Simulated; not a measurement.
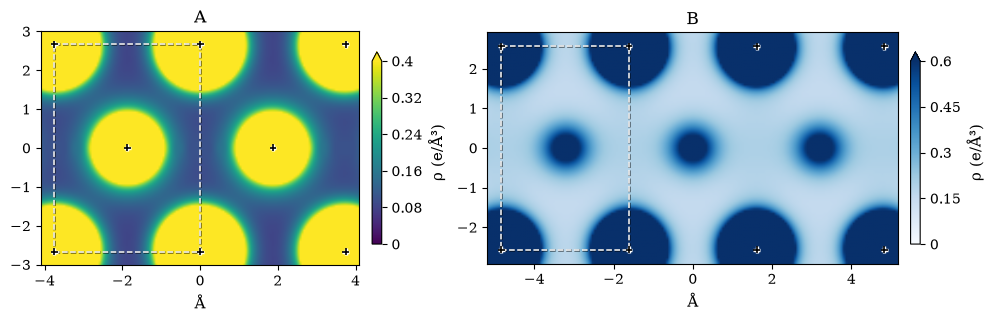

The valence charge density (pseudo) of 2 systems, each on a plane through atoms (crosses mark nuclei in the plane).

These are results of DFT, LDA, PAW with the program's default frozen-core files, scalar-relativistic, not measurements.

System 1: Zr, the (100) plane of the conventional cell. Space group P6₃/mmc; computed pressure about −5 GPa in this cell.

```
CELL_PARAMETERS angstrom
3.22119 0.00000 0.00000
-1.61059 2.78963 0.00000
0.00000 0.00000 5.12979
ATOMIC_POSITIONS crystal
Zr 0.33333 0.66667 0.25000
Zr 0.66667 0.33333 0.75000
```

System 2: LaZn, the (011̄) plane of the conventional cell. Space group P4/mmm; changed on purpose from its base cell (zz strain of +1 %, PAW files); computed pressure about −4 GPa in this cell; computed without spin polarisation.

```cif
data_structure
_symmetry_space_group_name_H-M 'P 1'
_symmetry_Int_Tables_number 1
_cell_length_a 3.7500
_cell_length_b 3.7500
_cell_length_c 3.7875
_cell_angle_alpha 90.000
_cell_angle_beta 90.000
_cell_angle_gamma 90.000
_cell_volume 53.26
loop_
_atom_site_label
_atom_site_type_symbol
_atom_site_fract_x
_atom_site_fract_y
_atom_site_fract_z
_atom_site_occupancy
La1 La 0.50000 0.50000 0.50000 1
Zn1 Zn 0.00000 0.00000 0.00000 1
```

### Which map belongs to which system?

Panel A is system 2, LaZn: the plane holds La and Zn. La–Zn (3.26 Å): ρ is about 0.14 e/Å³ halfway. Panel B is system 1, Zr: the plane holds Zr. Zr–Zr (3.22 Å): ρ is about 0.17 e/Å³ halfway.

Time and hardware: of two timed runs behind this (inputs of 2 atoms), the shorter took 5.7 s of wall time and the longer 7.5 s, on one thread of Arm Neoverse V1. Launch command: `dft run input.yaml --threads 1 --pin off --max-ram 3072MiB --backend cpu --events-out ev --progress --plain --runs-dir out`. The hosts were shared, so the times are rough. The program was a development build.
